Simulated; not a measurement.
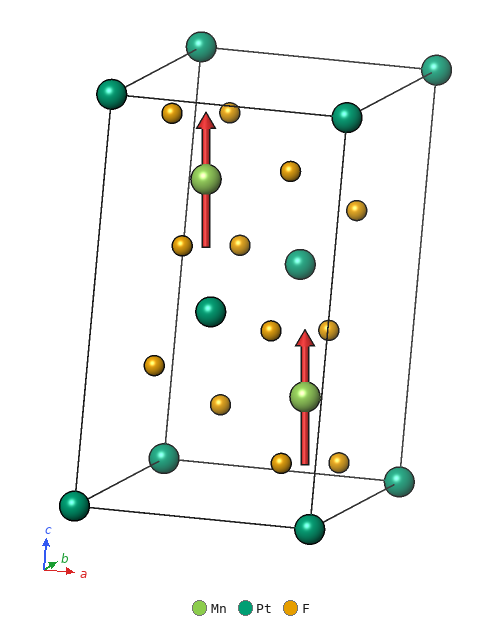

View slightly off an axis, drawn as a spheres-only model. The cell (the run's own, in a reduced setting) is drawn as a box. Arrows are the site magnetic moments above 0.25 μB (those induced on non-metal atoms are left out); longer means larger, and red and blue are up and down (without spin-orbit coupling the axis itself is arbitrary).

This is one of several states within 2 meV/atom of each other for MnPtF₆. Run with DFT, PAW plane waves, PBE+U and these settings: wavefunction cutoff 420 eV, k-points about 0.37 Å⁻¹ apart, cold smearing of 0.022 eV, U_eff = 5.27 eV on Mn d, collinear spins.

Describe the spin arrangement.

Ferromagnetic (within this cell). Site moments: 2 Mn +4.2 μB. The net spin moment of the whole cell is 10.0 μB, including what lies between the atoms and on sites without an arrow.

Note that this is a structure as deposited in the Crystallography Open Database, scaled to 101.4 % of the listed volume, and that it hasn't been relaxed. It was the input of a calculation with the program.

At this level of theory the cell isn't at rest (compressed, at 13 GPa and force components up to 0.9 eV/Å), so its distances can differ from those at equilibrium, the more so the softer the solid, and its magnetic state may change on relaxation.

Cost: the run behind this (16 atoms in its input) took 2.1 min on 2 threads (processor not recorded). The program was a development build.
